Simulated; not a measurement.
InCo₃SnS₂

```yaml
crystal:
  lattice:
    - [5.17193, 0.00000, 0.00000]
    - [-2.58596, 4.47902, 0.00000]
    - [0.00000, 0.00000, 13.24085]
  atoms:
    - { symbol: In, position: [0.33333, 0.66667, 0.16667] }
    - { symbol: In, position: [0.00000, 0.00000, 0.50000] }
    - { symbol: In, position: [0.66667, 0.33333, 0.83333] }
    - { symbol: Co, position: [0.00000, 0.50000, 0.00000] }
    - { symbol: Co, position: [0.66667, 0.83333, 0.33333] }
    - { symbol: Co, position: [0.33333, 0.16667, 0.66667] }
    - { symbol: Co, position: [0.50000, 0.00000, 0.00000] }
    - { symbol: Co, position: [0.16667, 0.33333, 0.33333] }
    - { symbol: Co, position: [0.83333, 0.66667, 0.66667] }
    - { symbol: Co, position: [0.50000, 0.50000, 0.00000] }
    - { symbol: Co, position: [0.16667, 0.83333, 0.33333] }
    - { symbol: Co, position: [0.83333, 0.16667, 0.66667] }
    - { symbol: Sn, position: [0.00000, 0.00000, 0.00000] }
    - { symbol: Sn, position: [0.66667, 0.33333, 0.33333] }
    - { symbol: Sn, position: [0.33333, 0.66667, 0.66667] }
    - { symbol: S, position: [0.00000, 0.00000, 0.21986] }
    - { symbol: S, position: [0.66667, 0.33333, 0.55320] }
    - { symbol: S, position: [0.33333, 0.66667, 0.88653] }
    - { symbol: S, position: [0.66667, 0.33333, 0.11347] }
    - { symbol: S, position: [0.33333, 0.66667, 0.44680] }
    - { symbol: S, position: [0.00000, 0.00000, 0.78014] }
```

Space group R-3m; a structure from a database of computed crystals, not necessarily the ambient phase; computed without spin polarisation.

The calculation used DFT LDA, scalar-relativistic, plane waves, PAW.

Q: Predict the valence pseudo-density and electron localisation function between the atoms.

A: Sn–S (2.91 Å): ρ at the midpoint is about 0.22 e/Å³; the ELF peaks at about 0.95 in the valence shell of S, 0.8 Å from its nucleus, and drops to about 0.20 between the two atoms.

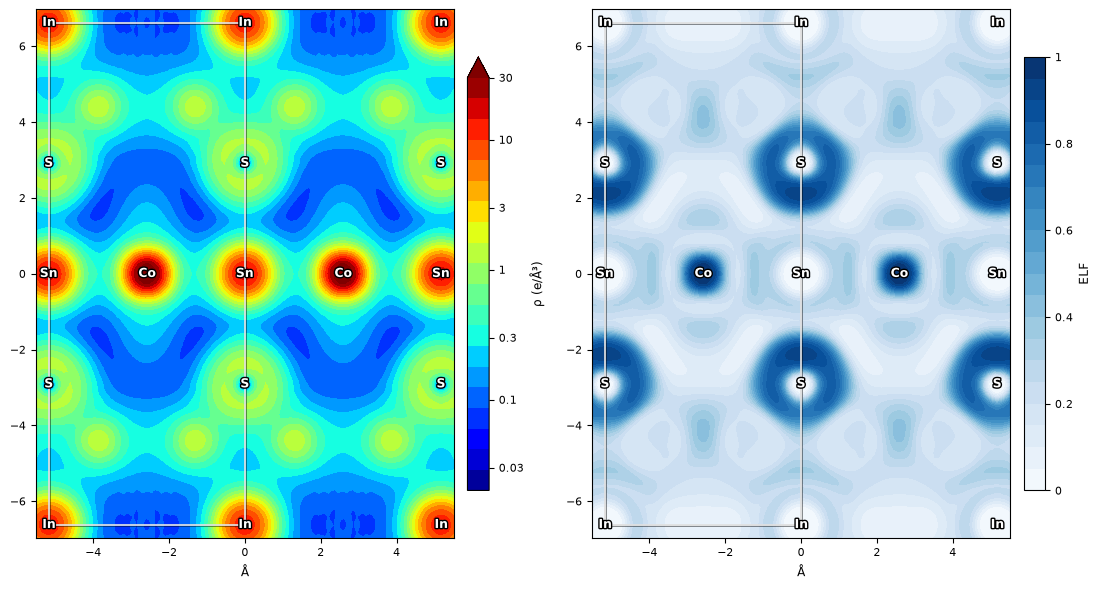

Computed valence pseudo-density and electron localisation function on the (100) plane of the conventional cell, in this order. Atoms just off the plane (Co, 0.7 Å away) can leave unmarked features too.

The density is the valence pseudo-density of a PAW calculation; it isn't the true density close to the nuclei.

Cost: the LDA cell relaxation behind this (7 atoms in its input) took 1.9 min of wall time on 2 threads of Intel Xeon at 2.7 GHz, with a peak memory of 0.74 GiB. Launch command: `dft run input.yaml --threads 2 --pin off --max-ram 5120MiB --backend cpu --events-out ev --progress --plain --runs-dir out`. The host was shared, so the time is rough. The program was a development build.
